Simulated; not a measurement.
**A series of single points on HfO₂**

System: HfO₂ (3 atoms in the cell).
Method: DFT PBE, scalar-relativistic, plane waves, PAW, no spin polarisation.

The 5 runs differ only in the geometry, by a shift of atoms along one path in a fixed cell. The shift s is measured from run 3: O2 moves along the Cartesian direction (0.00, 0.00, 1.00). The structure derives from an entry of the Crystallography Open Database.

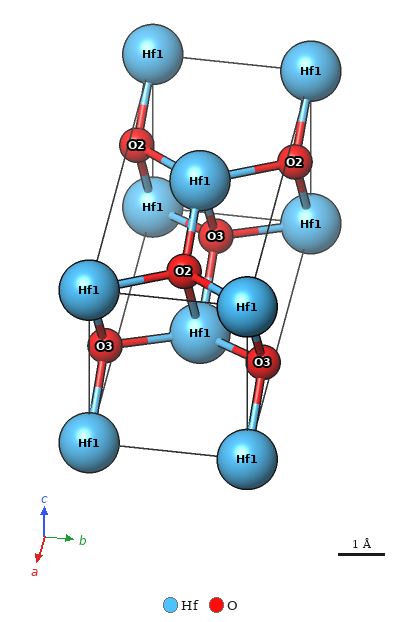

Figure 1. The structure of run 3 (ball-and-stick view of the cell 2 times as large as that of the calculation, set on its symmetry axes, seen at an oblique angle; atoms are numbered from 1 in the order of the input). An atom can appear more than once, as a periodic image.

## Input of run 3
```yaml
crystal:
  lattice:
    - [0.0, 2.5488057612, 2.5488057612]
    - [2.5488057612, 0.0, 2.5488057612]
    - [2.5488057612, 2.5488057612, 0.0]
  atoms:
    - { symbol: Hf, position: [0.0, 0.0, 0.0] }
    - { symbol: O, position: [0.25, 0.25, 0.2083859944] }
    - { symbol: O, position: [0.75, 0.75, 0.75] }
basis:
  ecutwfc: 420
kpoints:
  mp_grid: { grid: [8, 8, 8] }
hamiltonian:
  xc: pbe
scf:
  occupations: { method: gaussian, width: 0.05 }
output:
  forces: true
  stress: true
  eigenvalues: true
```

Command:
```bash
dft run input.yaml --threads 2 --pin off --max-ram 5120MiB --backend cpu --events-out ev --progress --plain --runs-dir out
```

Lattice vectors (Å) and fractional positions of run 3:
```
   0.000000    2.548806    2.548806
   2.548806    0.000000    2.548806
   2.548806    2.548806    0.000000
Hf  0.000000  0.000000  0.000000
O   0.250000  0.250000  0.208386
O   0.750000  0.750000  0.750000
```

Run 2 differs from it as follows:
```diff
-    - { symbol: O, position: [0.25, 0.25, 0.2083859944] }
+    - { symbol: O, position: [0.2205744545, 0.2205744545, 0.23781154] }
```

## Results, with one run withheld

```tsv
run	shift s of O2 (Å)	free energy per atom, from the lowest run given (meV)	pressure (GPa)	gap on the mesh (eV)	force along the path (eV/Å)
1	−0.3000	201.42	10.57	3.64	3.857
2	−0.1500	?	?	?	?
3	0.0000	0.00	1.76	3.77	0.298
4	0.1500	26.36	2.80	3.79	−1.363
5	0.3000	138.87	7.42	3.64	−3.178
```

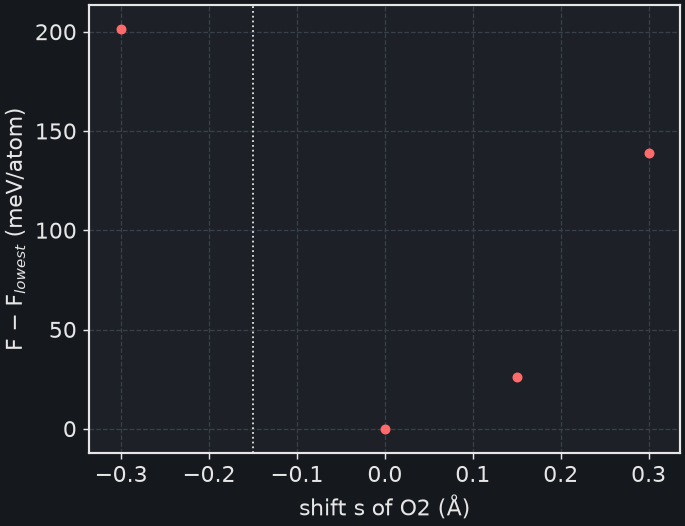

Figure 2. Free energy per atom of the runs given; the dotted line marks run 2.

Fit the runs given and predict run 2.

A quadratic polynomial in the coordinate, fitted to the 4 runs given, misses them by at most 0.31 meV per atom. With x = s − 0.0375, it reads F = −1.4927 + 37.44 x + 1892.7 x² (meV per atom). At run 2 it gives 58.03 meV per atom, and the run itself gives 56.58. The slope of the fit gives a force −dF/ds of 2.017 eV/Å along the path (summed over the atoms that move), and the printed forces give 1.982 eV/Å. The fit has its minimum at s = 0.0276 Å. The fit misses that run by 1.45 meV per atom. The gap on the mesh lies between 3.64 eV (run 5) and 3.79 eV (run 4); run 2 has 3.79 eV. These are gaps of this functional on this mesh, which can miss the band edges; they aren't the measured gap.

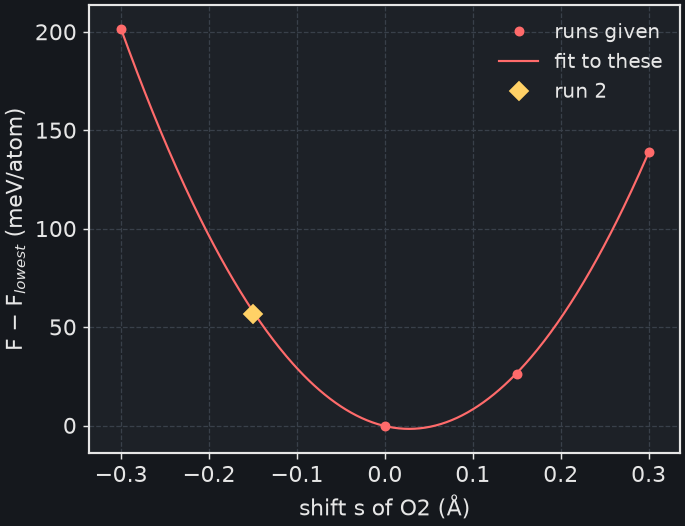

Figure 3. The fit and the withheld run.

## Output, shortened to warnings, some set-up lines, iterations and results (run 2)
```
Basis set: ecut = 420 eV, 645 PW (Γ), exchange–correlation on 50×50×50 points (8 copies of the dense FFT grid, shifted against one another)
Symmetry: 2 space group operations
k-points: 150 of 512 (time reversal used)
Initial density: superposition of atomic densities (neutral atoms: chi_scale 0, normalization atom), corrected by the library's trained network
[...]
SCF iter   1: F=—  HF=-16861.119366 eV  |F-HF|=—  |Δ(HF+E_count)|=         —  Δρ=2.67e-3  dr2=1.54e-3  ethr=1.77e-3  ⟨swp⟩=4.6  Hψ=12670  notcnv=0
SCF iter   2: F=—  HF=-16861.120337 eV  |F-HF|=—  |Δ(HF+E_count)|=   9.71e-4  Δρ=1.94e-3  dr2=8.55e-4  ethr=4.05e-6  ⟨swp⟩=2.0  Hψ=7162  notcnv=0
SCF iter   3: F=—  HF=-16861.120251 eV  |F-HF|=—  |Δ(HF+E_count)|=   8.54e-5  Δρ=7.83e-4  dr2=7.53e-5  ethr=2.25e-6  ⟨swp⟩=2.0  Hψ=5340  notcnv=0
SCF iter   4: F=—  HF=-16861.120480 eV  |F-HF|=—  |Δ(HF+E_count)|=   2.29e-4  Δρ=3.10e-4  dr2=2.72e-5  ethr=1.98e-7  ⟨swp⟩=2.0  Hψ=5722  notcnv=0
SCF iter   5: F=—  HF=-16861.120478 eV  |F-HF|=—  |Δ(HF+E_count)|=   1.56e-6  Δρ=1.09e-4  dr2=3.23e-6  ethr=7.16e-8  ⟨swp⟩=2.0  Hψ=5667  notcnv=0
SCF iter   6: F=—  HF=-16861.120478 eV  |F-HF|=—  |Δ(HF+E_count)|=   4.18e-7  Δρ=3.42e-5  dr2=2.04e-7  ethr=8.51e-9  ⟨swp⟩=2.0  Hψ=4248  notcnv=0
SCF iter   7: F=-16861.120478 eV  HF=-16861.120478 eV  |F-HF|=1.29e-8  |Δ(HF+E_count)|=   1.49e-7  Δρ=6.04e-6  dr2=7.99e-9  ethr=2.63e-10  ⟨swp⟩=5.7  Hψ=15378  notcnv=0
SCF 1 converged in 7 iterations: F = -16861.120478 eV  dr2 = 7.99e-9
SCF converged after 7 iterations
Free energy (F): -16861.120478 eV
Harris-Foulkes:  -16861.120478 eV  (|F-HF|=1.29e-8)
Internal energy: -16861.120478 eV  (E = F + TS)
E sigma→0 (E₀):  -16861.120478 eV
Fermi energy:    17.639383 eV
--- Per-component energies (eV) ---
  E_band       = 41.041465
  E_kinetic    = 772.102687
  E_local      = -5803.461455  (includes V_loc(G=0)·N_el)
  E_nonlocal   = -1147.161587
  E_hartree    = 2659.729990
  E_xc         = -447.854708
  E_vxc        = -454.954992  (∫ρ·V_xc dr)
  E_paw        = -7242.777271  (= ΣΔE_a)
  E_vpaw       = 1355.059043  (= ΣTr[D̂ρ^β])
  E_aug_tail   = 0.005024  (compensation charges beyond the density's cutoff)
  E_ewald      = -5651.703158
  E_smearing   = -0.000000  (= −TS)
  E_closure    = 0.000000  (closes the sum)
  Σ components = -16861.120478   (vs F -16861.120478, Δ=0.00e0)
--- Forces (eV/Å), atoms counted from 1 ---
  atom   1  Hf    -0.69837988    -0.69837988    -0.69421601
  atom   2  O      1.63063113     1.63063113     1.98232978
  atom   3  O     -0.93227864    -0.93227864    -1.28811681
  max |Σ_I F_I| component: 2.74e-5 eV/Å
--- Stress (GPa, compression-positive) ---
        4.021588       6.057684       4.753499
        6.057684       4.021588       4.753499
        4.753498       4.753498       4.976465
  P = ⅓ Tr σ = 4.3399 GPa (43.399 kbar)
```

Notes: Spin–orbit coupling is left out, which matters for Hf.

Cost: 5 timed runs behind this (PBE single point; inputs of 3 atoms) needed 9.1 to 10 s of wall time each (median 9.4 s), on 2 threads of Intel Xeon at 2.5 GHz (Skylake/Cascade Lake). The hosts were shared with other jobs. The program was a development build.
